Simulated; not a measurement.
**Co₃Si: densities and their changes**

Space group P6_3/mmc; the calculation finds a residual pressure of about −4 GPa at this fixed cell; computed without spin polarisation. The cell comes from a database of computed structures, not from a measurement.

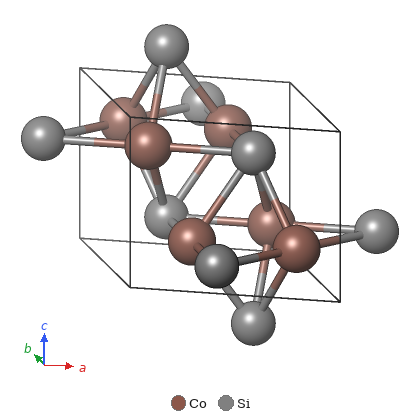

The conventional cell.

Input file:

```
crystal:
  lattice:
    - [4.976470242, 0.0, 0.0]
    - [-2.488235121, 4.3097496507, 0.0]
    - [0.0, 0.0, 3.972794]
  atoms:
    - { symbol: Co, position: [0.167472, 0.334944, 0.75] }
    - { symbol: Co, position: [0.665056, 0.832528, 0.75] }
    - { symbol: Co, position: [0.167472, 0.832528, 0.75] }
    - { symbol: Co, position: [0.832528, 0.665056, 0.25] }
    - { symbol: Co, position: [0.334944, 0.167472, 0.25] }
    - { symbol: Co, position: [0.832528, 0.167472, 0.25] }
    - { symbol: Si, position: [0.66666667, 0.33333333, 0.75] }
    - { symbol: Si, position: [0.33333333, 0.66666667, 0.25] }
basis:
  ecutwfc: 500
  fft_grid_basis: typed
kpoints:
  mp_grid: { grid: [9, 9, 8] }
hamiltonian:
  xc: pbe
  pseudopotentials: { kind: paw }
scf:
  occupations: { method: gaussian, width: 0.05 }
output:
  forces: true
  stress: true
  eigenvalues: true
  bader: true
  write_density: true
  volumetric_format: npy
  elf: true
```

Run with:

```sh
dft run input.yaml --threads 2 --pin off --max-ram 4096MiB --backend cpu --events-out ev --progress --plain --runs-dir out
```

The picture shows the conventional cell (a = 4.98 Å, b = 4.98 Å, c = 3.97 Å, α = 90.00°, β = 90.00°, γ = 120.00°).

These are results of an electronic-structure code, DFT PBE, scalar-relativistic, plane waves, PAW, not measurements.

Core electrons are frozen (PAW), so the maps are meaningful between the atoms, not at the nuclei.

## 1. Bonding charge

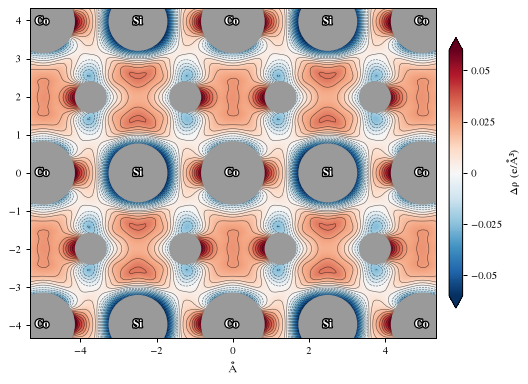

Bonding charge density, ρ(crystal) − Σ ρ(neutral atoms): a map on the (100) plane of the conventional cell, with grey discs over the atomic cores. Cores are masked to 0.8 Å (Co) and 0.8 Å (Si).

> Where does charge go when the atoms form this crystal?

Co–Si (2.45 Å): Δρ is +0.02 e/Å³ at the midpoint. Co–Co (2.46 Å): Δρ is +0.02 e/Å³ at the midpoint (this contact isn't in the plane drawn). Over the whole cell, outside the masked cores, the largest gain lies at the edge of the masked core of Co, and the largest loss lies at the edge of the masked core of Si. In all about 0.12 e an atom is rearranged against the free atoms. Bader charges: Co −0.11 and Si +0.34 e. Among metals such charges hang on how the charge between the atoms is shared out.

## 2. Moving an atom

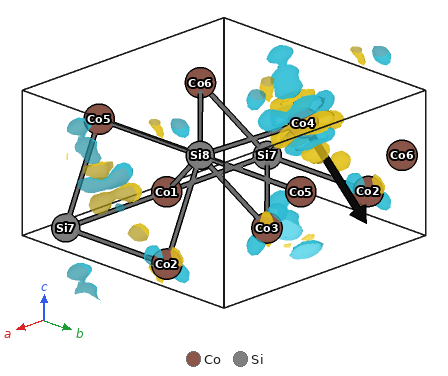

Co4 was moved by 0.10 Å roughly along [0 1 −1] in the axes of the cell drawn (arrow, not to scale). Change of the density less the rigid motion of the neutral atom's own density: yellow surfaces at +0.015 and cyan ones at −0.015 e/Å³, in the cell of the calculation (origin moved) seen along [111].

> How do the electrons respond beyond following the atom?

About 0.12 e is rearranged in the cell. Outside the cores the largest gain lies at the edge of the masked core of Co, and the largest loss lies there too, on other sides.

> How much does the computed force on the atom change?

The force on it changes by 1.03 eV/Å along the move, against it: a stiffness of about 10 eV/Å² for this sublattice shift.

## 3. Change of volume

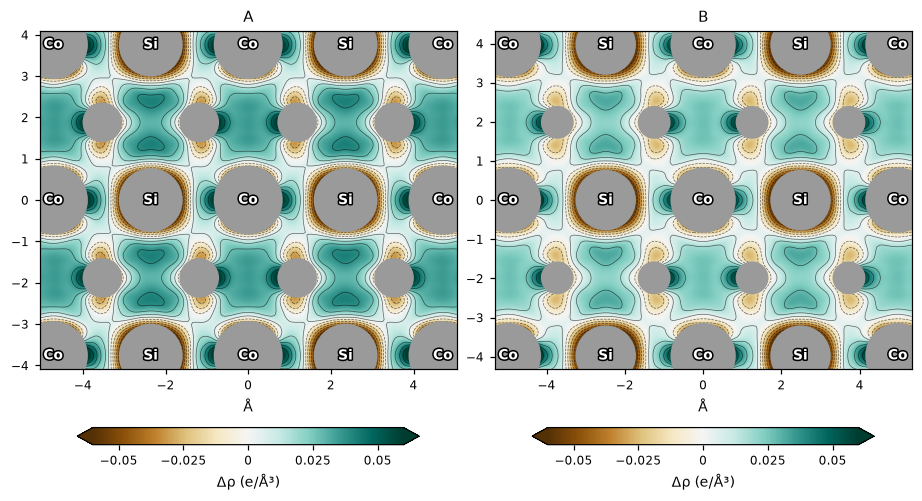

Co₃Si: deformation density on the (100) plane of the conventional cell at two volumes, with the same fractional coordinates and one colour scale. Grey discs cover the cores.

> Which panel is the larger cell, by how much, and what changes?

B is the larger cell: A has 85 % of the volume of B.
From B to A, Co–Si goes from 2.45 to 2.32 Å, and Δρ at its midpoint from +0.02 to +0.03 e/Å³.
The pressure is −4 GPa in B and 50 GPa in A.
The rearranged charge is 0.12 e an atom in B and 0.13 e in A.

## 4. Putting it together

The two pressures give a mean stiffness −ΔP/Δln V of about 332 GPa over this range, with the atoms held at their fractional positions.

Run times: 62 s (base cell), 2.6 min (moved atom) and 69 s (scaled cell), on 2 threads of Intel(R) Xeon(R) Platinum 8259CL CPU @ 2.50GHz (Skylake/Cascade Lake), on a shared host.
